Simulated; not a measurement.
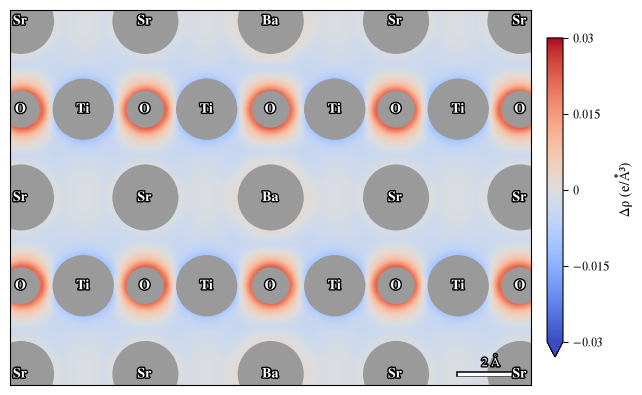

BaSr3Ti4O12: difference of two self-consistent densities at the same geometry, ρ(r2SCAN+U) − ρ(PBE+U), on the (110) plane of the conventional cell. Grey discs cover the cores, where the PAW densities can't be compared. Cores are masked to 1.0 Å (Ba), 1.0 Å (Sr), 1.0 Å (Ti) and 0.6 Å (O).

Space group P4/mmm. Effective Hubbard U: 4.0 eV on Ti d. The cell comes from a database of computed structures, not from a measurement.

Both runs: unnamed code, scalar-relativistic, plane waves and PAW, same cutoff, k-points and PAW files (made with PBE).

### What differs between the two levels of theory?

Against PBE+U, and outside the masked cores, the largest gain lies at the edge of the masked core of O, and the largest loss lies at the edge of the masked core of Ti. Bader charges are Ba +1.52, Sr +1.60, Ti +2.36 and O −1.31 e with PBE+U and Ba +1.57, Sr +1.64, Ti +2.46 and O −1.36 e with r2SCAN+U. At this volume the pressure is 0 GPa with PBE+U and −4 GPa with r2SCAN+U. The gap on the mesh is 2.21 eV with PBE+U and 2.62 eV with r2SCAN+U.

Run times: 34 s (r2SCAN+U) and 35 s (base cell), on 4 threads of Intel(R) Xeon(R) 6975P-C (Granite Rapids), with other jobs on the host.
